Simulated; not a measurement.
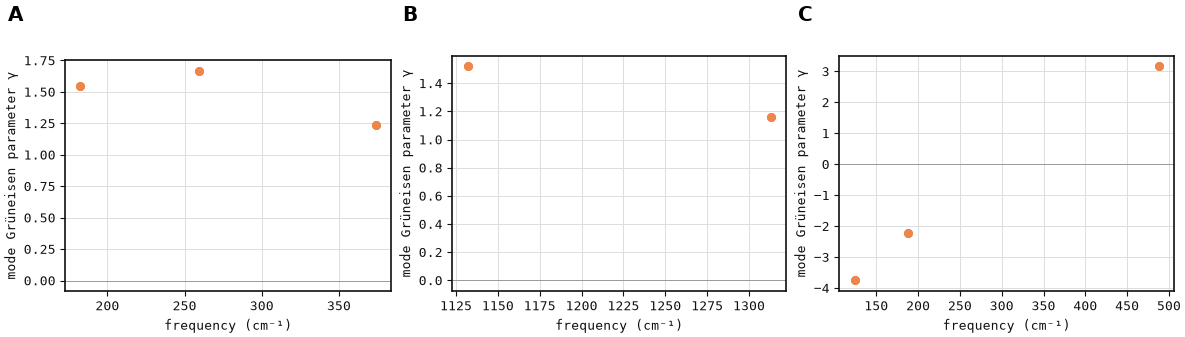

Each panel shows the mode Grüneisen parameters against frequency for one of these solids: LiGa, Fd-3m (No. 227), 13.9 Å³/atom; NbH₂, Fm-3m (No. 225), 7.6 Å³/atom; ScF₃, Pm-3m (No. 221), 15.7 Å³/atom.

Calculation: mode Grüneisen parameters, minus d ln(frequency) over d ln(volume), from cells at 0.98 and 1.02 times the rest volume with shape and atoms relaxed, modes matched by rank; plane waves with PAW datasets, Γ-centred k mesh. Level: LDA, no spin polarisation.

> Which panel belongs to which solid?

A is LiGa (modes from 182.4 to 374.1 cm⁻¹); B is NbH₂ (modes from 1131.9 to 1313.0 cm⁻¹); C is ScF₃ (modes from 124.1 to 487.7 cm⁻¹).

For LiGa, limits of the calculation: metal sensitive to the k mesh.

For NbH₂, limits of the calculation: metal sensitive to the k mesh.

Timing: 18 timed runs behind this took 1.7 to 59 s of wall time each (median 21 s), on one thread of Arm Neoverse V1 or Arm Neoverse V2. The hosts were shared, so the times are rough. The program was a development build.
